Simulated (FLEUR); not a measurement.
System: Co.

Input

```
<?xml version="1.0" encoding="UTF-8" standalone="no"?>
<fleurInput fleurInputVersion="0.39">
   <comment>
      Co                                                                                                  
   </comment>
   <calculationSetup>
      <cutoffs Kmax="4.11" Gmax="12.8" GmaxXC="12.8" numbands="0"/>
      <scfLoop itmax="60" minDistance="0.00001" maxIterBroyd="15" imix="Anderson" alpha="0.05" precondParam="0.0" spinf="2.0" sdNocoIR="T"/>
      <coreElectrons ctail="T" frcor="F" kcrel="0" coretail_lmax="0"/>
      <xcFunctional name="pbe" relativisticCorrections="F"/>
      <magnetism jspins="2"/>
      <soc l_soc="F" theta="0.0" phi="0.0" spav="F"/>
      <expertModes spex="0" secvar="F"/>
      <geometryOptimization l_f="T" forcealpha="1.0" forcemix="BFGS" epsdisp="0.0005" epsforce="0.0002"/>
      <ldaU l_linMix="F" mixParam="0.05" spinf="1.0"/>
   </calculationSetup>
   <cell>
      <bzIntegration valenceElectrons="34.0" mode="hist" fermiSmearingEnergy="0.00183747">
         <kPointListSelection listName="default-1"/>
         <!-- k-points included here -->
         <xi:include xmlns:xi="http://www.w3.org/2001/XInclude" href="kpts.xml"> </xi:include>
      </bzIntegration>
      <!-- symmetry operations included here -->
      <xi:include xmlns:xi="http://www.w3.org/2001/XInclude" href="sym.xml"> </xi:include>
      <bulkLattice scale="1.0">
         <bravaisMatrix>
            <row-1>    4.6714027970857108     0.0000000000000000     0.0000000000000000</row-1>
            <row-2>   -2.3357013985428554     4.0455534935407949     0.0000000000000000</row-2>
            <row-3>    0.0000000000000000     0.0000000000000000     7.5988610187566321</row-3>
         </bravaisMatrix>
      </bulkLattice>
   </cell>
   <atomSpecies>
      <species name="Cobalt (Co2.000" element="Co" atomicNumber="27">
         <mtSphere radius="2.09" gridPoints="707" logIncrement="0.017"/>
         <atomicCutoffs lmax="9" lnonsphr="7"/>
         <electronConfig flipSpins="F">
            <coreConfig>(1s1/2) (2s1/2) (2p1/2) (2p3/2)</coreConfig>
            <valenceConfig>(3s1/2) (3p1/2) (3p3/2) (4s1/2) (3d3/2) (3d5/2)</valenceConfig>
            <stateOccupation state="(3d3/2)" spinUp="1.5" spinDown="1.3"/>
            <stateOccupation state="(3d5/2)" spinUp="3.0" spinDown="1.2"/>
         </electronConfig>
         <energyParameters s="4" p="4" d="3" f="4"/>
         <lo type="SCLO" l="0" n="3" eDeriv="0"/>
         <lo type="SCLO" l="1" n="3" eDeriv="0"/>
         <lo type="SCLO" l="1" n="3" eDeriv="1"/>
         <lo type="SCLO" l="2" n="3" eDeriv="2"/>
         <lo type="SCLO" l="3" n="4" eDeriv="2"/>
      </species>
   </atomSpecies>
   <atomGroups>
      <atomGroup species="Cobalt (Co2.000">
         <relPos label="                   1">-.3392450000 .3299080000 -.2486895000</relPos>
         <relPos label="                   2">.3392450000 -.3299080000 .2486895000</relPos>
         <force calculate="T" relaxXYZ="TTT"/>
      </atomGroup>
   </atomGroups>
   <output dos="F" band="F" slice="F">
      <checks vchk="F" cdinf="F"/>
      <bandDOS minEnergy="-.5*Htr" maxEnergy="0.5*Htr" sigma="0.015" storeEVData="T"/>
      <vacuumDOS vacdos="F" integ="F" star="F" nstars="0" locx1="0.0" locy1="0.0" locx2="0.0" locy2="0.0" nstm="0" tworkf="0.0"/>
      <unfoldingBand unfoldBand="F" supercellX="1" supercellY="1" supercellZ="1"/>
      <plotting iplot="0" polar="F">
         <plot TwoD="T" vec1="  1.0  0.0  0.0" vec2="  0.0  1.0  0.0" vec3="  0.0  0.0  1.0" zero="  0.0  0.0  0.0" file="plot"/>
      </plotting>
      <chargeDensitySlicing numkpt="0" minEigenval="0.0" maxEigenval="0.0" nnne="0" pallst="F"/>
      <specialOutput eonly="F"/>
      <moessbauerParams electricFieldGradient="T" isomerShift="T" coreHyperfine="T" valenceHyperfine="T"/>
      <magneticCircularDichroism mcd="F" energyLo="-10.0" energyUp="0.0"/>
   </output>
  <!-- We include the file relax.xml here to enable relaxations (see documentation) -->
  <xi:include xmlns:xi="http://www.w3.org/2001/XInclude" href="relax.xml"> <xi:fallback/> </xi:include>
</fleurInput>
```

Command:

```sh
inpgen -f crystal.txt -profile fastHighL; fleur_MPI
```

Below, planes, directions and counts refer to the conventional cell (a = 4.28 Å, b = 2.47 Å, c = 4.02 Å, α = 90.00°, β = 90.00°, γ = 90.00°).

Space group C2/m (the symbol depends on the tolerance); a structure from a database of computed crystals, not necessarily the ambient phase; changed on purpose from its base cell (atoms moved at random by about 0.05 A); spin-polarised.

All numbers below come from Kohn-Sham DFT of a periodic cell, PBE, all-electron in FLEUR.

What can the converged electron density and spin density tell about the bonding?

Answer. Co–Co (2.47 Å): ρ is about 0.35 e/Å³ halfway.
Co–Co (2.47 Å): ρ at the midpoint is about 0.35 e/Å³.
The largest spin moments sit on Co: +1.7 μB (×4) in one cell of 4 atoms: parallel main moments (a ferromagnetic arrangement) in this solution. The cell of the calculation (2 atoms) carries 3.2 μB of net spin moment.

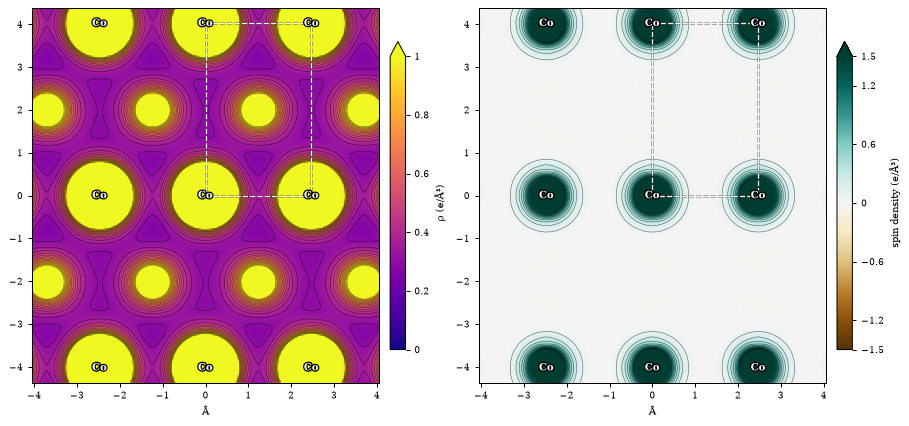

Computed electron density and spin density on the (100) plane of the conventional cell, in this order. Atoms just off the plane (Co, 0.7 Å away) can leave unmarked features too.

The calculation treats all electrons.

Cost: the PBE single point behind this (2 atoms in its input) needed 33 min (wall time) on one thread of Arm Neoverse V1. The host was shared, so the time is rough.
